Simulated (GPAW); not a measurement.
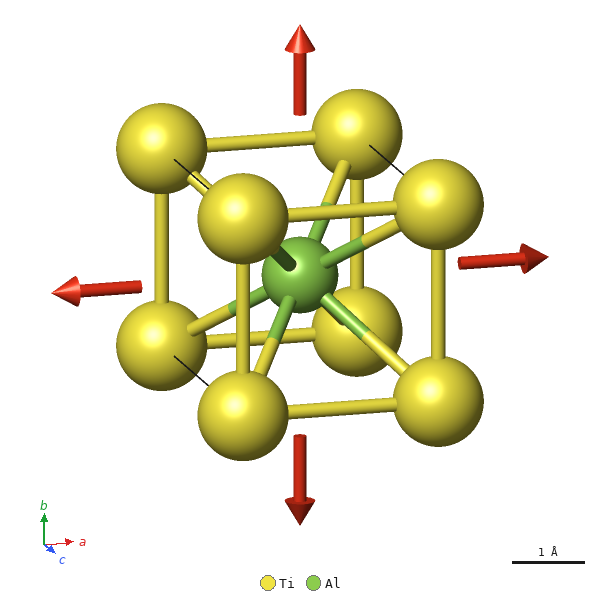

TiAl, CuAu (L1₀) type, space group P4/mmm (No. 123). The run's cell of 2 atoms is drawn unstrained, with atoms on its boundary repeated; the arrows mark the Cartesian directions x (along a) and y (along b), along which it is stretched or compressed while the other dimension is held. The atoms keep their fractional positions. The cell is a structure as deposited in the Crystallography Open Database.

Alike in all runs: GPAW 26.7.0; functional PBEsol; potentials PAW data sets generated in the run's folder for this functional; cutoff 600 eV; k mesh 9 × 9 × 7 on the run's cell of 2 atoms; occupations fermi-dirac, width 0.05 eV; no spin polarisation; no spin-orbit coupling. Stress is positive in compression, averaged over the directions named.

| strain (%) | ΔE (meV/atom) | stress along x/y (GPa) | stress across, z (GPa) |
| --- | --- | --- | --- |
| −4 | 13.7 | 7.40 | 4.14 |
| −2 | ? | ? | ? |
| −1 | -5.2 | -1.72 | -1.69 |
| 0 | 0.0 | -4.27 | -3.33 |
| +1 | 10.3 | -6.58 | -4.85 |
| +2 | 25.3 | -8.65 | -6.29 |
| +4 | 67.8 | -12.17 | -8.92 |

How stiff is the crystal along the strain, and what belongs in the row left out?

The slope at zero strain is -244 GPa per unit strain, so the clamped-ion biaxial stiffness at fixed height (C11 + C12 in these axes where the plane is isotropic) is about 240 GPa. The fit puts the stress at −2 % at 1.10 GPa. The run gave 1.07 GPa along, 0.08 GPa across and ΔE = -4.9 meV/atom.

At which strain does the stress along the strained direction vanish?

Near −1.6 %: the cell as given is stretched along it at this level of theory (-4.3 GPa), so the energy is least there and not at zero.

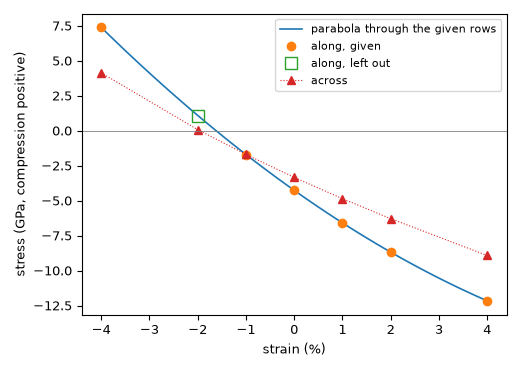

Stress against strain.

Caveat: the density grid can change from cell to cell, which puts small steps into energies and stress; the slope belongs to a cell under 4 GPa of tension, not to the crystal at rest.

Timing: 7 timed runs behind this (PBEsol single point; inputs of 2 atoms) needed 16 to 24 s of wall time each (median 22 s), on one thread of Arm Neoverse V2. The hosts were shared, so the times are rough.
